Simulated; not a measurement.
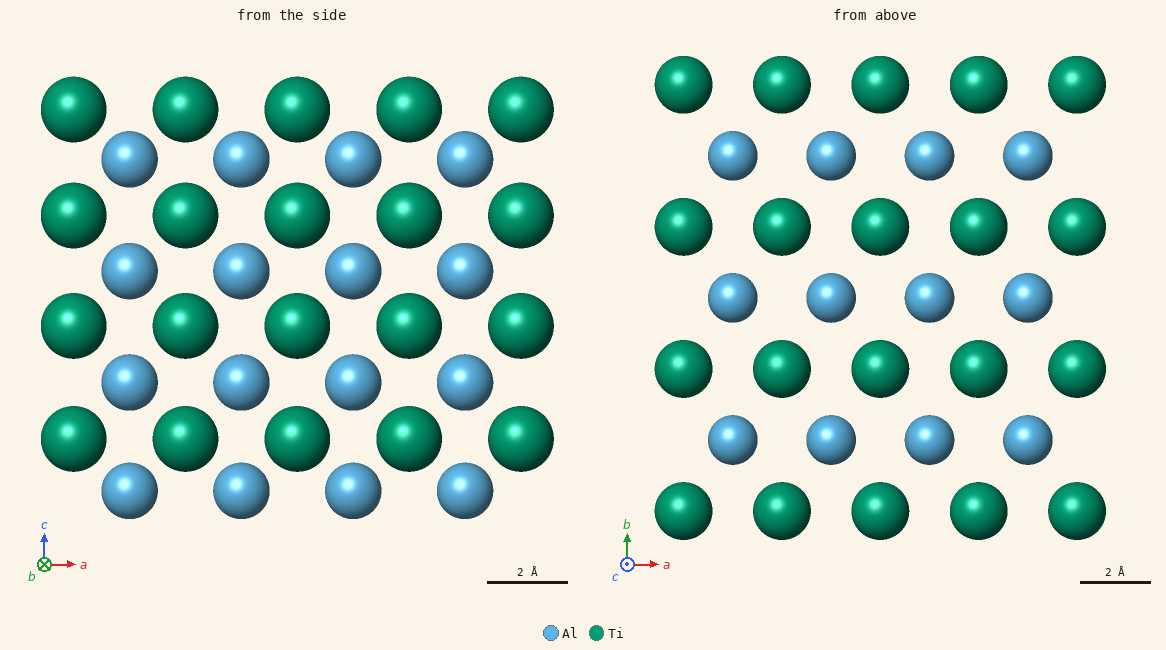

A spheres-only picture of a periodic slab, seen from the side and from above. The surface normal points up in side views; the vacuum is left out. 4×3 cells are drawn in the plane, with atoms at the edges repeated.

The cell holds 4 Ti, 4 Al. The slab was cut from bulk TiAl (P4/mmm).

Question: Which species face the vacuum on either side?

Answer: The top face ends in Ti, the bottom face in Al. The faces differ, so the slab can carry a dipole.

Question: What is its extent along the surface normal?

Answer: About 10 Å from the lowest to the highest atom.

Question: Go down through the slab and list the planes.

Answer: Eight planes: Ti / Al / Ti / Al / Ti / Al / Ti / Al.

Question: Which crystal face is exposed?

Answer: (1 0 0).

Computational set-up: unnamed code, DFT PBE, scalar-relativistic, plane waves, PAW, 420 eV cutoff, k-grid 12×9×1, Gaussian smearing of 0.1 eV, no spin polarisation.

Question: How large is the work function at the top and at the bottom?

Answer: 3.19 eV at the top and 4.14 eV at the bottom.

The model was built from a structure based on an entry of the Crystallography Open Database, from which, or from its relaxed cell, a slab was cut. The atoms were relaxed in a fixed cell with DFT PBE, scalar-relativistic, plane waves, PAW.

The PBE relaxation behind this (8 atoms in its input) took 5.3 min of wall time on one thread of Intel Xeon at 2.5 GHz (Skylake/Cascade Lake), with a peak memory of 0.64 GiB. The command was `dft run input.yaml --threads 1 --pin off --max-ram 2560MiB --backend cpu --events-out ev --progress --plain --runs-dir out`. The host was shared, and the program was a development build.
